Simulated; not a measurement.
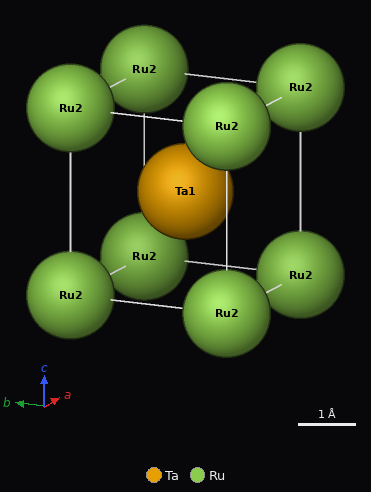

*The input geometry (spheres-only view of the cell of the calculation, seen at an oblique angle; atoms are numbered from 1 in the order of the input).*

## Run report: TaRu, band-structure calculation

- system: TaRu (2 atoms in the cell)
- method: DFT PBE, scalar-relativistic, plane waves, PAW, no spin polarisation

The structure comes from a database or a generator, so it may or may not be a known phase. Figures and captions count atoms from 1; the log counts them from 0 in places.

### Output
```
scf.n_extra_bands = 6 over 15 filled bands (N_el = 29.0): the run solves 21 bands
Engine: dft, x86_64-unknown-linux-gnu
Pseudopotentials: kind: paw
Pseudopotential: Ta, paw, valence charge 13, recommended cutoff 420 eV (normal), Ta.paw
Pseudopotential: Ru, paw, valence charge 16, recommended cutoff 420 eV (normal), Ru.paw
Functional definition: PBE
  parameter kappa = 0.804
  parameter beta = 0.06672455060314922
  exchange = pbe_x(kappa = kappa, mu = beta*pi^2/3)
  correlation = pbe_c(beta = beta)
Crystal: 2 atoms, lattice volume = 31.974 Å³
Basis set: ecut = 420 eV, 643 PW (Γ), exchange–correlation on 48×48×48 points (8 copies of the dense FFT grid, shifted against one another)
Bands: 21, of which v1, the nominal top of the filled ones, is band 15 counted from 1 (14 counted from 0)
Symmetry: 8 space group operations
Space group: Cmmm (ITA 65), of the structure as read, at distance tolerance 3.2e-5 Å
k-points: 888 of 5600
Non-local potential: Ta, projectors of the file, l = 0: 3, l = 1: 2, l = 2: 2, l = 3: 1
Non-local potential: Ru, projectors of the file, l = 0: 3, l = 1: 2, l = 2: 2, l = 3: 1
PAW form: soft (Blöchl's): semilocal exchange-correlation on the pseudo side does not see the compensation charge
PAW one-centre angular grid: Ta, 590 points (default); XC on 64 Gauss nodes
PAW one-centre angular grid: Ru, 590 points (default); XC on 64 Gauss nodes
Initial density: superposition of atomic densities (neutral atoms: chi_scale 0, normalization atom), corrected by the library's trained network
Initial wavefunctions: pseudopotential atomic-orbital guess
Functional: x = pbe(κ = 0.804, μ = 0.2195149727645171), c = pbe(β = 0.06672455060314922)
SCF iter   1: F=—  HF=-15811.563282 eV  |F-HF|=—  |Δ(HF+E_count)|=         —  Δρ=3.81e-3  dr2=5.17e-3  ethr=1.77e-3  ⟨swp⟩=5.1  Hψ=87116  notcnv=0  defer=9
preconditioner: auto → none  [metal: Δε(μ)=0.004 eV  Ē_g=7.429 eV  σ=0.100 eV  W_gap=0.02  n_scr=6 (ndim 8)  ℏωp=23.7 eV  f_vac=0.000  D(μ)=1.73/eV (n_scr^D=18)  sad-step TF]
SCF iter   2: F=—  HF=-15811.563117 eV  |F-HF|=—  |Δ(HF+E_count)|=   1.65e-4  Δρ=2.76e-3  dr2=3.82e-3  ethr=1.78e-5  ⟨swp⟩=2.0  Hψ=28634  notcnv=0  defer=9
SCF iter   3: F=—  HF=-15811.562676 eV  |F-HF|=—  |Δ(HF+E_count)|=   4.41e-4  Δρ=5.49e-4  dr2=6.72e-5  ethr=1.32e-5  ⟨swp⟩=1.0  Hψ=17673  notcnv=0  defer=9
SCF iter   4: F=—  HF=-15811.562684 eV  |F-HF|=—  |Δ(HF+E_count)|=   7.76e-6  Δρ=2.61e-4  dr2=2.47e-5  ethr=2.32e-7  ⟨swp⟩=2.0  Hψ=30430  notcnv=0  defer=9
SCF iter   5: F=—  HF=-15811.562682 eV  |F-HF|=—  |Δ(HF+E_count)|=   1.55e-6  Δρ=3.64e-5  dr2=2.99e-7  ethr=8.52e-8  ⟨swp⟩=1.1  Hψ=18001  notcnv=0  defer=9
SCF iter   6: F=-15811.562682 eV  HF=-15811.562682 eV  |F-HF|=1.81e-9  |Δ(HF+E_count)|=   4.15e-8  Δρ=4.03e-6  dr2=3.19e-9  ethr=3.45e-10  ⟨swp⟩=11.4  Hψ=117401  notcnv=0
SCF 1 converged in 6 iterations: F = -15811.562682 eV  dr2 = 3.19e-9
  greatest PAW one-centre occupation: 0.999 electrons in one spin orbital (limit 2), on the Ta atom at site 0 (counted from 0), in its partial waves of l = 0
NSCF: frozen V_eff on 158 k-points
NSCF: frozen V_eff on 1413 k-points
SCF converged after 6 iterations
Free energy (F): -15811.562682 eV
Harris-Foulkes:  -15811.562682 eV  (|F-HF|=1.81e-9)
Internal energy: -15811.554055 eV  (E = F + TS)
E sigma→0 (E₀):  -15811.558368 eV
Entropy (-TS):   -0.008628 eV (-4.314 meV/atom)
Fermi energy:    21.145451 eV
--- Per-component energies (eV) ---
  E_band       = -179.180025
  E_kinetic    = 879.754354
  E_local      = -1943.083570  (includes V_loc(G=0)·N_el)
  E_nonlocal   = 357.216384
  E_hartree    = 652.481388
  E_xc         = -409.143083
  E_vxc        = -443.414005  (∫ρ·V_xc dr)
  E_paw        = -11857.276959  (= ΣΔE_a)
  E_vpaw       = -334.616817  (= ΣTr[D̂ρ^β])
  E_aug_tail   = -0.000020  (compensation charges beyond the density's cutoff)
  E_ewald      = -3491.502548
  E_smearing   = -0.008628  (= −TS)
  E_closure    = -0.000000  (closes the sum)
  Σ components = -15811.562682   (vs F -15811.562682, Δ=0.00e0)
--- Forces (eV/Å), atoms counted from 1 ---
  atom   1  Ta    -0.00000000    -0.00000000     0.00000000
  atom   2  Ru     0.00000000     0.00000000     0.00000000
  max |Σ_I F_I| component: 9.49e-30 eV/Å
--- Stress (GPa, compression-positive) ---
       -0.018392       0.000000       0.000000
        0.000000       0.024072      -0.000000
        0.000000      -0.000000       0.029630
  P = ⅓ Tr σ = 0.0118 GPa (0.118 kbar)
--- Band table (eV; the first three rows and the last of 888) ---
  k-point 0: bands = ["-51.7700", "-47.2690", "-21.7705", "-21.7240", "-21.7238", "-13.6949", "-13.5565", "-13.5563", "12.5561", "15.3939", "15.6275", "18.8188", "18.8228", "19.7089", "21.5388", "22.9360", "25.4171", "25.5211", "25.5257", "27.4405", "30.4451"]
  k-point 1: bands = ["-51.7698", "-47.2690", "-21.7719", "-21.7235", "-21.7233", "-13.7040", "-13.5570", "-13.5569", "12.6528", "15.4593", "15.6755", "18.8346", "18.8384", "19.7349", "21.4237", "22.9180", "25.2435", "25.2477", "25.3614", "27.1523", "30.8299"]
  k-point 2: bands = ["-51.7691", "-47.2689", "-21.7760", "-21.7221", "-21.7219", "-13.7293", "-13.5585", "-13.5583", "12.9368", "15.6450", "15.8181", "18.8828", "18.8862", "19.8101", "21.0994", "22.8461", "24.5982", "24.6015", "25.2041", "26.4332", "31.7942"]
  k-point 887: bands = ["-51.7425", "-47.2250", "-21.8550", "-21.8548", "-21.7729", "-13.9549", "-13.9548", "-13.7850", "17.3229", "17.7716", "17.7731", "17.9605", "18.6428", "18.6452", "20.7842", "21.4755", "24.7988", "26.2730", "28.6981", "29.7387", "30.5515"]
--- Löwdin populations: 2 sites ---
  site symbol       q [e]
     0     Ta     12.6722
     1     Ru     16.1090
  spilling = 0.007545 (of n_electrons = 29.000000)
--- Bader charges: 2 sites ---
  site symbol  charge [e]  shift [e]
     0     Ta      1.0967     0.0011
     1     Ru     -1.0967     0.0011
  estimated error of the sums over rays = 6.9e-4 e
```

### File bader_charges.tsv
```
# site	symbol	x_ang	y_ang	z_ang	partial_charge_e	electrons	volume_ang3	relative_density_drop	shared_charge_e	partial_wave_shift_e
# quadrature_error_electrons = 6.9e-4
0	Ta	2.1624	0.0000	1.7101	1.09667	71.90333	13.97	-	1.09667	0.00113
1	Ru	0.0000	0.0000	0.0000	-1.09667	45.09667	18.00	-	-1.09667	0.00113
```

### File populations.tsv
```
# site	symbol	l	j	q
# orbitals = lowdin
# n_electrons = 29.000000
# spilling = 0.007545
0	Ta	0_5S	-	1.952043
0	Ta	0_6S	-	0.881453
0	Ta	1_5P	-	5.989031
0	Ta	2_5D	-	3.849670
1	Ru	0_4S	-	1.952534
1	Ru	0_5S	-	0.816926
1	Ru	1_4P	-	5.986007
1	Ru	2_4D	-	7.353531
```

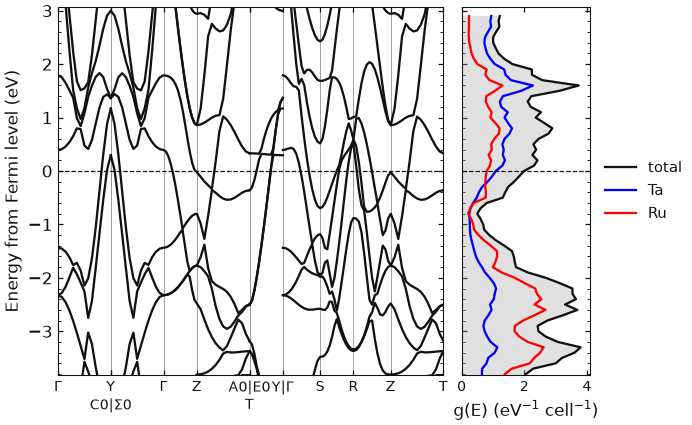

*Band structure along Γ–Y–C0|Σ0–Γ–Z–A0|E0–T–Y|Γ–S–R–Z–T and density of states (projected on Löwdin-orthogonalised atomic shells), with energies from the Fermi level.*

Bands cross the Fermi level: a metal at this level of theory.

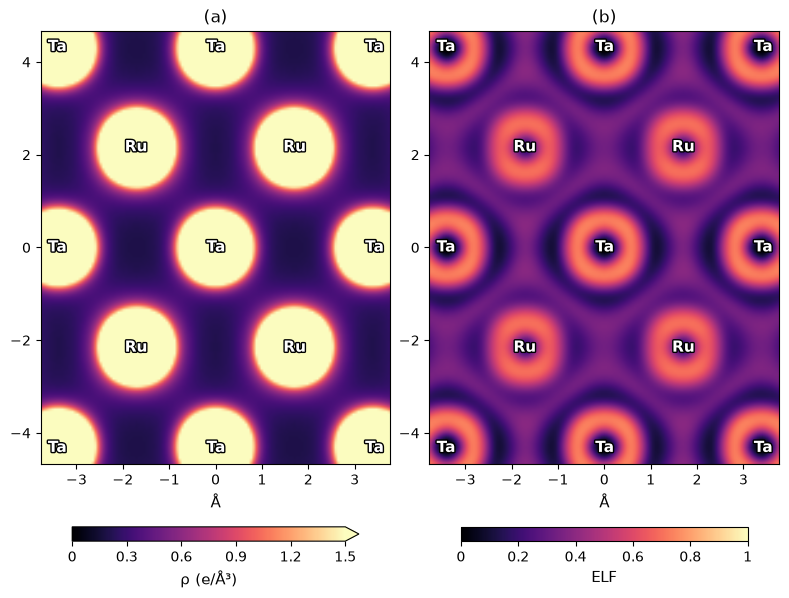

*(a) valence electron density; (b) ELF on the (110) plane of the conventional cell.*

Ta–Ru (2.76 Å): ρ is about 0.36 e/Å³ halfway; the ELF is about 0.30 at the midpoint (no localised pair between them). Away from the nuclei the density in this plane falls to 0.19 e/Å³ at its lowest. The strong features right at Ta and Ru lie inside the PAW spheres (semicore, d or f shells) and say nothing about bonding. The fields are those of the smooth PAW valence density.

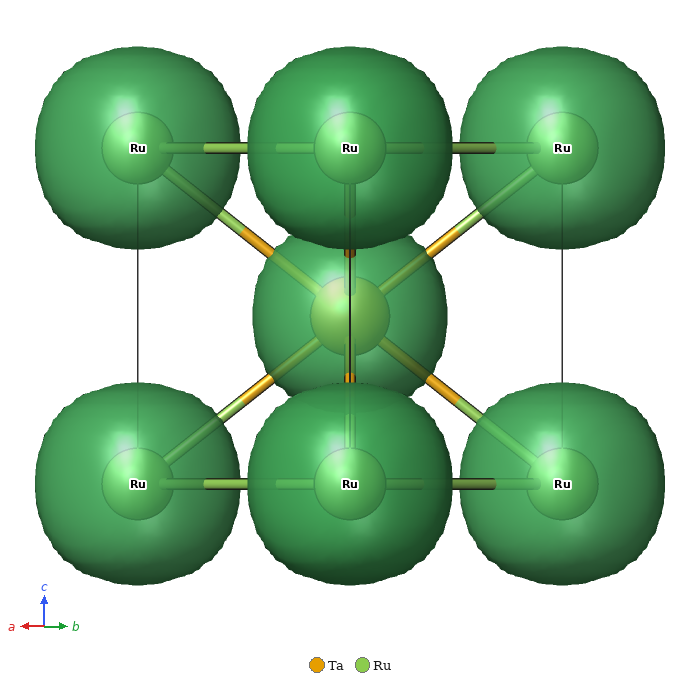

*Isosurface of the valence charge density (pseudo) at 0.6 e/Å³ (green), seen along [110]. Sticks mark near contacts. The outline is the cell set on symmetry axes.*

At this value the density breaks into separate islands; it holds about 75 % of the electrons treated as valence (semicore included). It is pinched off along the Ta–Ru (2.76 Å), Ta–Ta (3.06 Å) and Ru–Ru (3.06 Å) contacts. On the grid the lowest density along these lines, outside the cores, is 0.35 e/Å³ (Ta–Ru, 2.76 Å), 0.25 e/Å³ (Ta–Ta, 3.06 Å) and 0.27 e/Å³ (Ru–Ru, 3.06 Å).

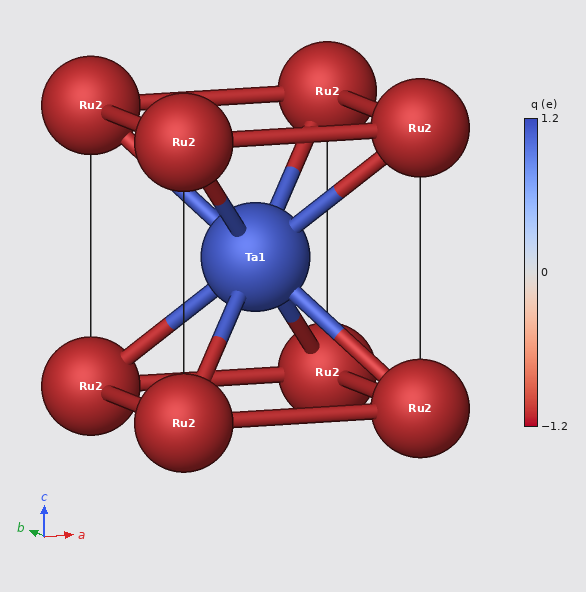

*Bader charges, as the colour of each atom (ball-and-stick view of the cell of the calculation, seen slightly off an axis; atoms are numbered from 1 in the order of the input).*

By element: Ta +1.10 and Ru −1.10 e.

The run was set up as follows.

### Input
```yaml
crystal:
  lattice:
    - [2.1623656863, -2.161684082, 0.0]
    - [2.1623656863, 2.161684082, 0.0]
    - [0.0, 0.0, 3.4201272324]
  atoms:
    - { symbol: Ta, position: [0.5, 0.5, 0.5] }
    - { symbol: Ru, position: [0.0, 0.0, 0.0] }
basis:
  ecutwfc: 420
kpoints:
  mp_grid: { grid: [20, 20, 14] }
  band_path:
    path:
      - [[0.0, 0.0, 0.0], [0.5, 0.5, 0.0], [0.50015758, 0.49984242, 0.0]]
      - [[0.49984242, -0.49984242, 0.0], [0.0, 0.0, 0.0], [0.0, 0.0, 0.5], [0.49984242, -0.49984242, 0.5]]
      - [[0.50015758, 0.49984242, 0.5], [0.5, 0.5, 0.5], [0.5, 0.5, 0.0]]
      - [[0.0, 0.0, 0.0], [0.5, 0.0, 0.0], [0.5, 0.0, 0.5], [0.0, 0.0, 0.5], [0.5, 0.5, 0.5]]
    npoints: 14
hamiltonian:
  xc: pbe
scf:
  occupations: { method: gaussian, width: 0.1 }
  n_extra_bands: 6
output:
  forces: true
  stress: true
  eigenvalues: true
  populations: true
  dos: { projected: true, de: 0.02, nscf_kmesh: { grid: [24, 24, 17] } }
  bader: true
  write_density: true
  write_potential: true
  elf: true
  volumetric_format: npy
```

Run as:
```bash
dft run input.yaml --threads 1 --pin off --max-ram 2560MiB --backend cpu --events-out ev --progress --plain --runs-dir out
```

### Summary

```csv
quantity,value
outcome,converged
space group (tolerance 0.01 Å),P4/mmm (123)
electrons treated,29
free energy,−15811.5627 eV
Fermi energy,21.145 eV
gap on the k-point mesh,none (metallic)
pressure,0.01 GPa
largest force (length of the vector),under 0.001 eV/Å
hardware,"1 thread of Intel Xeon @ 2.70GHz, 189 GiB of memory available, shared host"
wall time,79 s
peak memory,0.91 GiB
```

Spin–orbit coupling is left out, which matters for Ta.
